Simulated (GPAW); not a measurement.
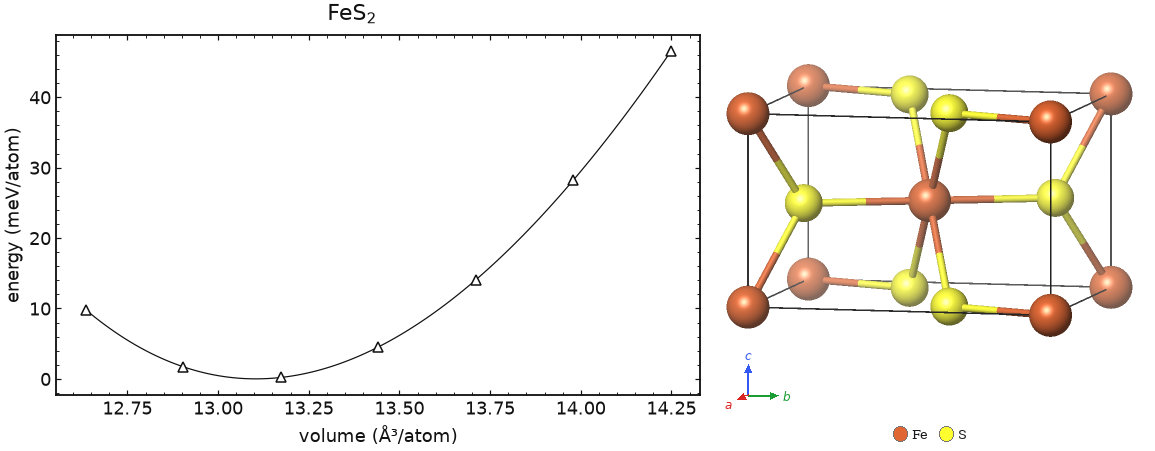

The figure shows the energy against volume for FeS₂, space group Pnnm (No. 58). The conventional cell is drawn beside the plot.

Structure:
```
Fe S
1.0
     4.44000    0.00000    0.00000
     0.00000    5.39000    0.00000
     0.00000    0.00000    3.37000
Fe S
2 4
Direct
  0.50000 0.50000 0.50000
  0.00000 0.00000 0.00000
  0.70300 0.12500 0.50000
  0.79700 0.62500 0.00000
  0.29700 0.87500 0.50000
  0.20300 0.37500 0.00000
```

Method: PAW DFT in plane waves, on a grid or in atomic orbitals, collinear spins; energies at scaled volumes of the given cell, shape and fractions fixed, counted from the fit's minimum, third-order Birch-Murnaghan fit (GPAW 26.7.0). Level: PBEsol, collinear spin.

- k mesh: 6×5×8
- occupations: Fermi–Dirac
- smearing width: 0.05 eV
- potentials: PAW data sets made by gpaw setup for the functional
- wave cutoff: 600 eV
- program settings: basis pw

From this curve and the settings, what does the calculation give for the pressure at the same points?

The pressure falls from 6.76 GPa at volume 12.64 Å³/atom to −12.17 GPa at 14.25 Å³/atom, and changes sign near 13.09 Å³/atom.

| volume (Å³/atom) | pressure (GPa) |
| --- | --- |
| 12.64 | 6.76 |
| 12.90 | 2.61 |
| 13.17 | −1.08 |
| 13.44 | −4.36 |
| 13.71 | −7.27 |
| 13.98 | −9.86 |
| 14.25 | −12.17 |

Caveats: the atomic fractions, and in a volume scan the shape, are frozen while scaling, which makes layered, chain and framework solids too stiff.

Cost: the PBEsol equation of state behind this (6 atoms in its input) took 11 min (wall time) on 4 MPI ranks of Arm Neoverse V2. The host was shared with other jobs, which can slow a run.
